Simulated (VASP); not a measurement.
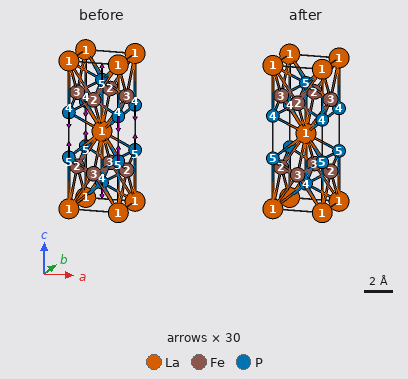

The structure of solid LaFe$_{2}$P$_{2}$ (set up in I4/mmm) before (left) and after (right) a relaxation, at one scale. The purple arrows give the displacements (the part carried along by the change of the cell is left out), 30 times their true length.

The picture is a ball-and-stick view of the conventional cell (2 times the calculation's cell), seen slightly off an axis. Lengths and directions refer to the drawn axes.

The run lets cell and atoms move.

Theory: VASP 6.6.1, Kohn-Sham DFT of a periodic cell, PBEsol, VASP PAW PBE potentials, recommended.

The input:
```
PREC = Accurate
ENCUT = 600
EDIFF = 1E-7
ISMEAR = 0
SIGMA = 0.1
LREAL = False
LASPH = True
NELM = 60
ALGO = Normal
ISIF = 3
LWAVE = False
LCHARG = False
GGA = PS
IBRION = 2
NSW = 80
EDIFFG = -0.004
```

Run as
```bash
cat potpaw_PBE.64/La/POTCAR potpaw_PBE.64/Fe/POTCAR potpaw_PBE.64/P/POTCAR > POTCAR
mpirun -np 1 vasp_std > vasp.out
```

> Summarise the run.

The largest moves relative to the cell, 0.041 Å, are those of P4 and P5. P4 goes along −c. La and Fe stay in place. The drawn cell changes as follows: a = b 3.786 → 3.784 Å (−0.1 %), c 11.020 → 10.686 Å (−3.0 %); the volume changes by −3.1 %. Among the contacts that change: La1–P4 3.832 → 3.757 Å, La1–Fe2 3.343 → 3.273 Å, La1–P4 (another image) 3.159 → 3.110 Å. The space group stays I4/mmm (No. 139). Over 10 geometry steps the energy falls by 38.1 meV per cell of the calculation. Largest force component: 0.32 eV/Å at the start, 0.0016 eV/Å at the end. Pressure: −2.61 GPa at the start and 0.01 GPa at the end.

Limits of the set-up: an element that often carries a moment was run without spin polarisation.

The PBEsol cell relaxation behind this (5 atoms in its input) needed 2.3 h of wall time on one MPI rank of Intel Xeon Platinum 8488C (Sapphire Rapids). The host was shared with other jobs.
